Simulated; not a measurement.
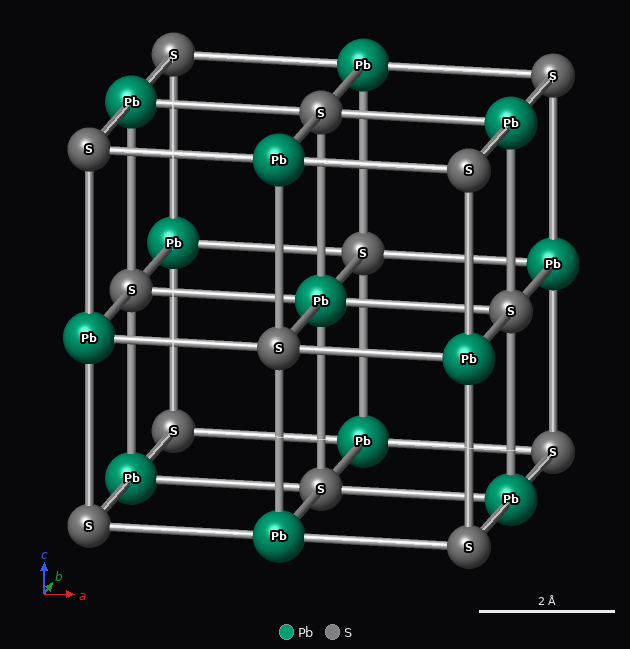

This ball-and-stick model is shown slightly off an axis. The wireframe shows the conventional unit cell.

> What ratio of elements does the structure have?

PbS. The cell holds 4 Pb, 4 S, counting shared atoms by their share.

> To which lattice type does it belong?

Face-centred cubic.

> Which space group does it belong to?

Fm-3m (No. 225), with Pb on 4b and S on 4a.

> To which structure type does it belong?

Rock salt (NaCl type).

> What is Pb bonded to?

Each Pb has six S in an octahedral arrangement at about 2.9 Å.

> What extended units do the bonds make?

The bonds build a three-dimensional framework.

Its origin is a structure as deposited in the Crystallography Open Database, with elements exchanged, so it need not be a known form of the compound. The cell was then strained or its atoms displaced on purpose. An electronic-structure calculation with the program was run on it.

At this level of theory the cell isn't at rest (compressed, at 4 GPa), so its distances can differ from those at equilibrium, the more so the softer the solid.

The PBEsol single point behind this (2 atoms in its input) needed 3.1 s on one thread (processor not recorded). The program was a development build.
